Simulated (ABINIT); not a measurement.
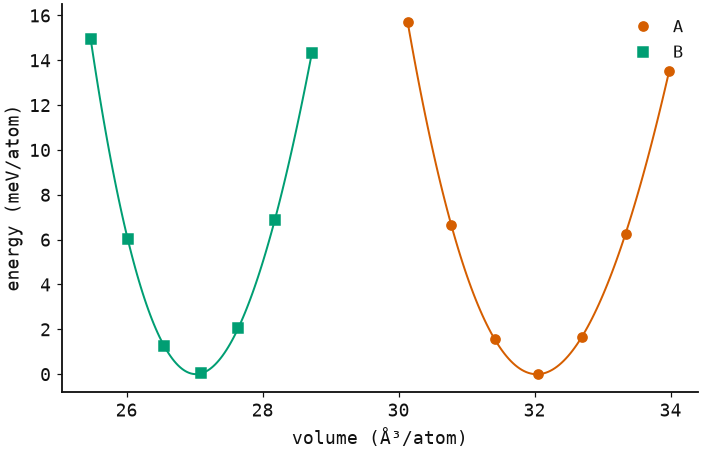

The figure compares two calculations of the energy against volume, each curve from its own zero. The first is for PbSe, space group Pm-3m (No. 221).

The cell holds 2 atoms.

Calculation (ABINIT 10.8.3): plane-wave DFT, no spin polarisation; energies at scaled volumes of the given cell, shape and fractions fixed, counted from the fit's minimum, third-order Birch-Murnaghan fit. Level: PBE.

```csv
setting,value
k mesh,7×7×7
occupations,Fermi–Dirac
smearing width,0.05 eV
potentials,JTH PAW PBE v2.0
wave cutoff,598.7 eV
program settings,ecut fine grid 1197.3 eV
```

In the second, Se is replaced by Te on all its sites, which gives TePb in the same structure. The second calculation uses k mesh 7×7×7.

Which of A and B is the second calculation, and what did the change do?

Answer. A. The equilibrium volume rises from 27.02 to 32.03 Å³/atom (+19 %) and the bulk modulus falls from 48.1 to 40.4 GPa (−16 %).

For both, limits of the calculation: pressures at fixed basis lie under the slope of the energies; spin-orbit coupling left out, heavy elements.

V0 and the bulk modulus come from third-order Birch–Murnaghan fits.

Two timed runs behind this (PBE equation of state; inputs of 2 atoms) needed 2.2 min of wall time each, on one thread of AMD EPYC 7R43 (Zen 3) or Intel Xeon Platinum 8259CL (Skylake/Cascade Lake). Launch command: `abinit run.abi > log 2>&1`. The hosts were shared with other jobs, which can slow a run.
